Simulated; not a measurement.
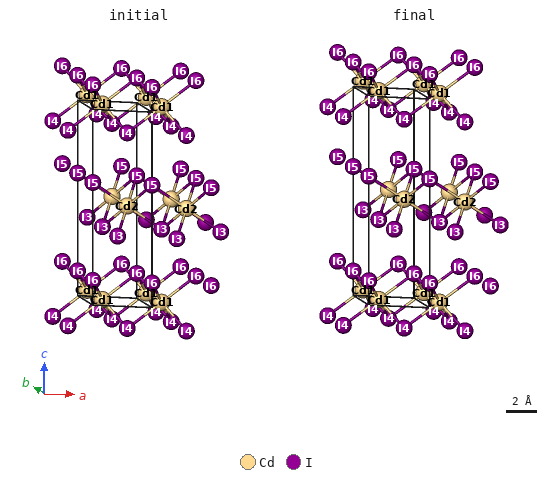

The structure of a crystal of CdI2 (set up in P6_3mc) before (left) and after (right) a relaxation, at one scale.

A ball-and-stick model of the cell of the calculation, repeated 2 × 2 × 1 with one cell outlined, seen slightly off an axis.

Case: relaxed again under DFT PBE, scalar-relativistic, plane waves, PAW.

All numbers below come from an electronic-structure code, DFT PBE, scalar-relativistic, plane waves, PAW.

Input
```yaml
crystal:
  lattice:
    - [4.2388732413, 0.0, 0.0]
    - [-2.1194366207, 3.6709719103, 0.0]
    - [0.0, 0.0, 13.6576580241]
  atoms:
    - { symbol: Cd, position: [0.3333333333, 0.6666666667, -2.59583e-05] }
    - { symbol: Cd, position: [0.6666666667, 0.3333333333, 0.4999740417] }
    - { symbol: I, position: [0.3333333333, 0.6666666667, 0.373265438] }
    - { symbol: I, position: [0.6666666667, 0.3333333333, 0.873265438] }
    - { symbol: I, position: [0.0, 0.0, 0.6267605203] }
    - { symbol: I, position: [0.0, 0.0, 0.1267605203] }
basis:
  ecutwfc: 420
kpoints:
  mp_grid: { grid: [9, 9, 2] }
hamiltonian:
  xc: pbe
scf:
  occupations: { method: gaussian, width: 0.02 }
output:
  forces: true
  stress: true
  eigenvalues: true
relax:
  adjacent_minimum: "off"
  f_tol: 0.005
  max_steps: 50
  cell: { stress_tol: 0.05 }
```

Command:
```bash
dft run input.yaml --threads 1 --pin off --max-ram 2560MiB --backend cpu --events-out ev --progress --plain --runs-dir out
```

**What changed between the two?**

The run was cut off at its time limit before it had confirmed the relaxation, so the last structure need not be the relaxed one. The energy falls by 0.113 eV per cell of the calculation in 3 geometry steps. The largest force component goes from 0.0028 to 0.022 eV/Å. Pressure: 1.63 GPa at the start and −0.08 GPa at the end. The largest moves relative to the cell, 0.14 Å, are those of I3, I4, I5 and I6. I6 goes along −c. Cd stays in place. The drawn cell changes as follows: a = b 4.239 → 4.355 Å (+2.8 %), c 13.658 → 14.585 Å (+6.8 %); the volume changes by +12.7 %. Near-neighbour distances that change, for instance: Cd1–I4 2.997 → 3.039 Å. The space group stays P6_3mc (No. 186).

The PBE cell relaxation behind this (6 atoms in its input) was stopped at its time limit after 3.9 min of wall time on one thread of Intel Xeon Platinum 8259CL (Skylake/Cascade Lake). The host was shared, so the time is rough. The program was a development build.
